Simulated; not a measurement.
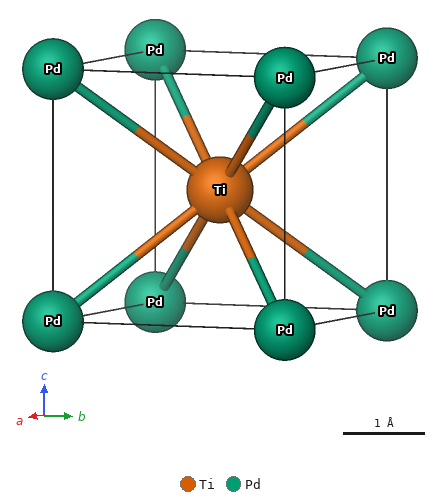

Lattice vibrations of a crystal of TiPd, space group Pm-3m (No. 221), at the zone centre. Style: ball-and-stick. Shown: the cell of the calculation, from a free direction.

The calculation used DFT PBEsol, scalar-relativistic, plane waves, PAW. (plane-wave cutoff 420 eV; k-point mesh 14 × 14 × 14; occupations fermi dirac; smearing width 0.15 eV; no spin polarisation)

The frequencies depend somewhat on the k-mesh and the smearing.

Q: List the optical modes.

A: The calculation's cell holds 2 atoms, so there are 3 optical modes, in 1 level. The optical modes span T₁u. No level is unstable.

| level | symmetry | frequency (cm⁻¹) | activity |
| --- | --- | --- | --- |
| 1 | T₁u | 170 | infrared-active |

The crystal is a metal, so free carriers screen the infrared response.

The displacement patterns (one member of each degenerate set):

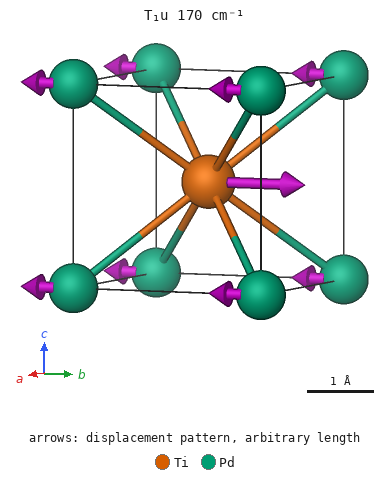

A run of the PBEsol phonon calculation behind this took 48 s on one thread of Arm Neoverse V2, with a peak memory of 0.79 GiB. The host was shared, so the time is rough. The program was a development build.
